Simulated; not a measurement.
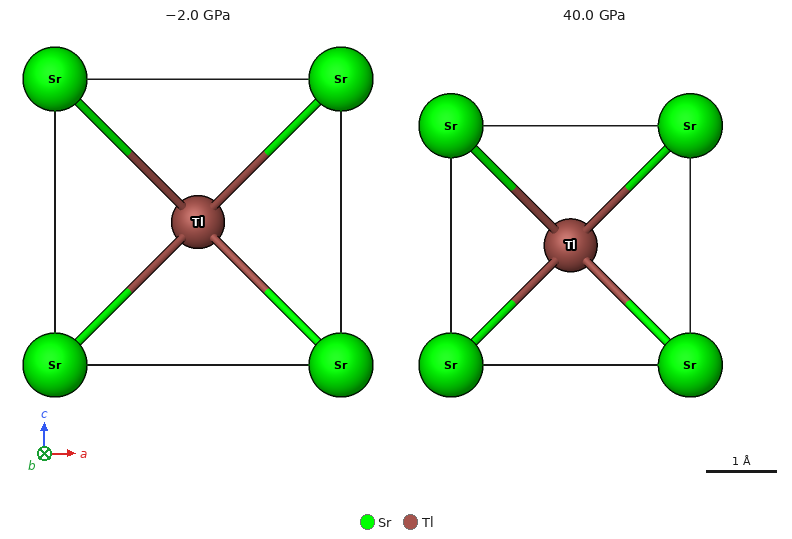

Crystalline SrTl (set up in Pm-3m), relaxed (cell and atoms) at several target pressures. The picture shows the first and the last member. A ball-and-stick model of the cell of the calculation, seen along the b axis.

Computed with an electronic-structure code: DFT PBEsol, scalar-relativistic, plane waves, PAW. Set-up: plane-wave cutoff 420 eV; k-point mesh 10 × 10 × 10 at −2.0 to 5.0, 12 × 12 × 12 at 10.0 to 40.0 GPa; occupations gaussian; smearing width 0.1 eV; no spin polarisation; cell and atoms relaxed; force threshold 0.008 eV/Å.

| pressure (GPa) | volume (Å³/atom) | a (Å) |
| --- | --- | --- |
| −2.0 | 35.142 | 4.127 |
| 0.0 | 32.517 | 4.021 |
| 2.0 | ? | ? |
| 5.0 | 28.727 | 3.859 |
| 10.0 | 26.426 | 3.753 |
| 20.0 | 23.687 | 3.618 |
| 40.0 | 20.602 | 3.454 |

**Fill in the missing row.**

Murnaghan's form V = V₀(1 + B′P/B₀)^(−1/B′), with V₀ = 32.517 Å³ from the row at zero pressure, fits the other rows with B₀ = 30.6 GPa and B′ = 4.06 (largest miss 0.059 Å³). At 2.0 GPa it gives 32.517 × (1 + 4.06 × 2.0/30.6)^(−1/4.06) = 30.686 Å³ per atom. The calculation gives 30.674 Å³/atom (a = 3.944 Å). The estimate is 0.012 Å³/atom too high. From the first member to the last: Sr–Sr 4.127 → 3.454 Å, Sr–Tl 3.574 → 2.991 Å.

The whole series:

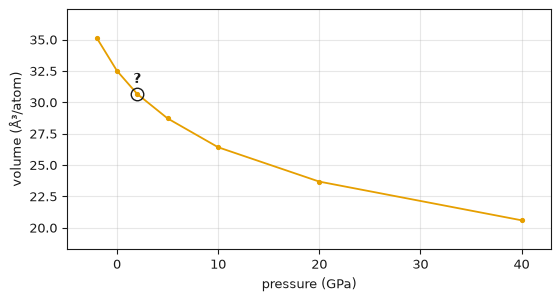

Each member starts from this one structure; whether another phase lies lower wasn't checked.

Run times: 7 of the runs behind this (inputs of 2 atoms) needed 12 to 21 s of wall time each (median 16 s), on one thread of Arm Neoverse V1. For example: PBEsol cell relaxation, 16 s. Launch command of the longest: `dft run input.yaml --threads 1 --pin off --max-ram 2560MiB --backend cpu --events-out ev --progress --plain --runs-dir out`. The hosts were shared with other jobs. The program was a development build.
